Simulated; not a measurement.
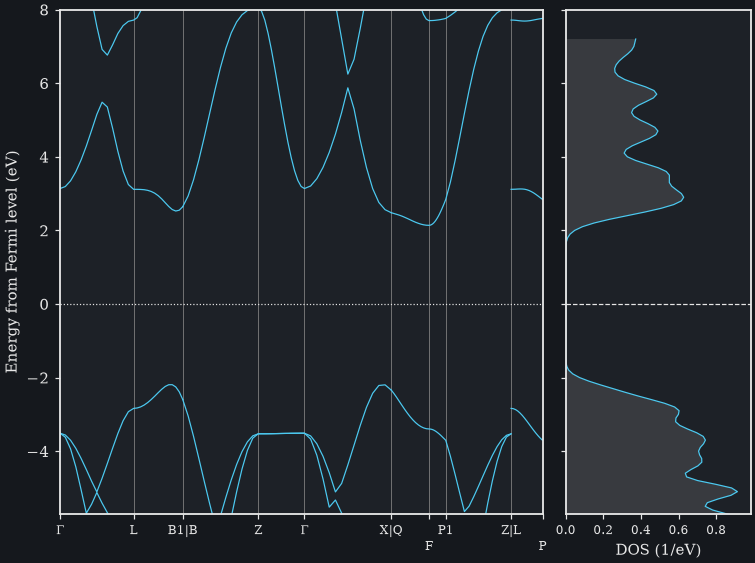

Band structure and density of states. Energies are counted from the Fermi level. The DOS curve is built from the levels of the k mesh with Gaussians 0.55 eV wide, which also blur the band edges; ripples of that width can come from the mesh.

System: BN, space group R3m, 2 atoms in the primitive cell.

Space group R3m:H (No. 160). a = 2.502 Å, b = 2.502 Å, c = 10.119 Å, α = 90.00°, β = 90.00°, γ = 120.00°
| atom | site | symmetry | x | y | z |
| --- | --- | --- | --- | --- | --- |
| N | 3a | 3m | 0.6667 | 0.3333 | 0.0006 |
| B | 3a | 3m | 0.0000 | 0.0000 | 0.0003 |

Level of theory: revPBE, built-in PAW, no spin polarisation, no spin-orbit coupling, 12×12×12 k mesh, 420 eV cutoff, Fermi-Dirac smearing of 0.05 eV.

### Metal, semiconductor or insulator, and what is the gap?

An insulator. The gap along this path is 4.33 eV and indirect, from the valence-band top between L and B1 to the conduction-band bottom at F; the smallest direct gap is 4.76 eV, between L and B1.

### What are the direct gaps at P, L and Γ?

The direct gaps are 6.54 eV at P, 5.95 eV at L and 6.65 eV at Γ.

The PAW data sets were made with another functional. LDA, GGA and most meta-GGA functionals understate gaps. The cell is at 7 GPa in this functional. The usual form of BN is layered hexagonal. In reduced coordinates of the cell that was run, L is (0.5, 0, 0), B1 is (0.5, 0.197, −0.197), B is (0.803, 0.5, 0.197), Z is (0.5, 0.5, 0.5), X is (0.349, 0, −0.349), Q is (0.651, 0.349, 0), F is (0.5, 0.5, 0), P1 is (0.651, 0.651, 0.197) and P is (0.803, 0.349, 0.349).

Cost: a run of the revPBE band structure behind this (2 atoms in its input) took 3 s (wall time) on 2 threads of Arm Neoverse V2, with a peak memory of 0.31 GiB. Command: `dft run input.yaml --threads 2 --pin off --max-ram 5632MiB --backend cpu --events-out ev --progress --plain --runs-dir out`. The host was shared with other jobs. The program was a development build.
